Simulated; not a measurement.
System: VAg$_{3}$O$_{4}$, space group C2/c (No. 15), 16 atoms in the primitive cell, relaxed with r2SCAN.

Space group C2/c (No. 15). a = 10.085 Å, b = 4.984 Å, c = 10.206 Å, α = 90.00°, β = 115.69°, γ = 90.00°
| atom | site | symmetry | x | y | z |
| --- | --- | --- | --- | --- | --- |
| V | 4e | 2 | 0.0000 | 0.5344 | 0.7500 |
| Ag | 8f | 1 | 0.7377 | 0.9527 | 0.5944 |
| Ag | 4a | -1 | 0.0000 | 0.0000 | 0.5000 |
| O | 8f | 1 | 0.3790 | 0.7668 | 0.2866 |
| O | 8f | 1 | 0.9073 | 0.3316 | 0.6018 |

Computed with an electronic-structure code: PBE, built-in PAW set, no spin polarisation, no spin-orbit coupling, 6×6×4 k mesh, 420 eV cutoff.

What does the calculation give for the electronic structure?

There is a gap; over the k points computed it is 0.89 eV (indirect; the smallest direct gap on the k mesh is 1.17 eV). Within the window shown, the tallest peak of the filled states lies 2.5 eV under the valence-band top, at about 34 states per eV and cell.

LDA, GGA and most meta-GGA functionals understate gaps. The cell is at 4 GPa in this functional. The cell comes from a database of computed structures, and whether it is the stable form of this composition wasn't checked.

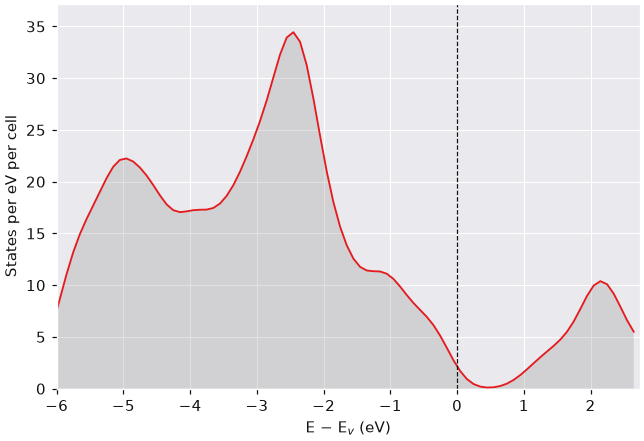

Density of states. Energies are counted from the top of the valence band. The DOS curve is built from the levels of the k mesh with Gaussians 0.55 eV wide, which also blur the band edges; ripples of that width can come from the mesh.

The PBE band structure behind this (16 atoms in its input) needed 15 s (wall time) on one NVIDIA H100 GPU, with 2 threads of AMD EPYC 7R13 (Zen 3). The host was shared with other jobs. The program was a development build.
